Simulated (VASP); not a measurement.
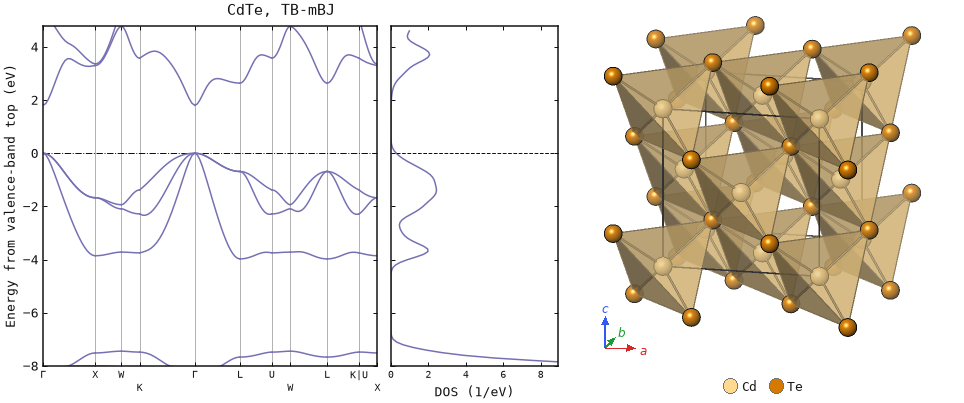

Band structure and density of states, beside the structure. Energies are counted from the top of the valence band. The DOS curve is built from the levels of the k mesh with Gaussians 0.55 eV wide, which also blur the band edges; ripples of that width can come from the mesh.

Input of the run:

POSCAR:
```
CdTe
1.0
    0.0000000000      3.2476700000      3.2476700000
    3.2476700000      0.0000000000      3.2476700000
    3.2476700000      3.2476700000      0.0000000000
Cd Te
1 1
Direct
    0.0000000000      0.0000000000      0.0000000000
    0.7500000000      0.7500000000      0.7500000000
```

INCAR.step1:
```
SYSTEM = CdTe
  ALGO = Normal
  EDIFF = 1E-5
  ENCUT = 520
  GGA = PE
  ISIF = 2
  ISMEAR = 0
  LASPH = .TRUE.
  LCHARG = .FALSE.
  LREAL = .FALSE.
  LWAVE = .TRUE.
  NELM = 100
  PREC = Accurate
  SIGMA = 0.02
```

INCAR.step2:
```
SYSTEM = CdTe
  ALGO = Normal
  EDIFF = 1E-7
  ENCUT = 520
  ISIF = 2
  ISMEAR = 0
  ISTART = 1
  LASPH = .TRUE.
  LCHARG = .FALSE.
  LREAL = .FALSE.
  LWAVE = .FALSE.
  METAGGA = MBJ
  NELM = 100
  PREC = Accurate
  SIGMA = 0.02
```

KPOINTS:
```
k-points
0
G
  10 10 10
  0 0 0
```

KPOINTS_OPT:
```
path GXWKGLUWLK,UX
20
line-mode
reciprocal
 0.0000000000  0.0000000000  0.0000000000  G
 0.5000000000  0.0000000000  0.5000000000  X

 0.5000000000  0.0000000000  0.5000000000  X
 0.5000000000  0.2500000000  0.7500000000  W

 0.5000000000  0.2500000000  0.7500000000  W
 0.3750000000  0.3750000000  0.7500000000  K

 0.3750000000  0.3750000000  0.7500000000  K
 0.0000000000  0.0000000000  0.0000000000  G

 0.0000000000  0.0000000000  0.0000000000  G
 0.5000000000  0.5000000000  0.5000000000  L

 0.5000000000  0.5000000000  0.5000000000  L
 0.6250000000  0.2500000000  0.6250000000  U

 0.6250000000  0.2500000000  0.6250000000  U
 0.5000000000  0.2500000000  0.7500000000  W

 0.5000000000  0.2500000000  0.7500000000  W
 0.5000000000  0.5000000000  0.5000000000  L

 0.5000000000  0.5000000000  0.5000000000  L
 0.3750000000  0.3750000000  0.7500000000  K

 0.6250000000  0.2500000000  0.6250000000  U
 0.5000000000  0.0000000000  0.5000000000  X
```

System: zincblende CdTe, space group F-43m (No. 216), 2 atoms in the primitive cell.

Method: TB-mBJ, VASP PAW PBE potentials, release 64 (Cd, Te), no spin polarisation, no spin-orbit coupling, 10×10×10 k mesh, 520 eV cutoff (VASP 6.6.1).

### Is there a gap? Give its size, its kind and where the band edges lie.

A semiconductor. The gap along this path is 1.80 eV and direct: both edges lie at Γ.

### How much do the top valence band and the lowest conduction band disperse along the path?

The top valence band spans 1.9 eV and the lowest conduction band 3.0 eV.

### How many bands meet at the valence-band top?

Three bands meet at the valence-band top at Γ: it is triply degenerate (spin aside).

The PAW data sets were made with another functional. Spin-orbit coupling is left out, which matters for Te. This is a model potential built to give gaps, with no total energy. The cell was derived from a database entry in an earlier step, so it needn't be the measured one.

Run time: the TB-mBJ band structure behind this (2 atoms in its input) took 2.2 min of wall time on one MPI rank of Intel Xeon Platinum 8488C (Sapphire Rapids). Command: `mpirun -np 1 vasp_std > vasp.out`. The host was shared with other jobs.
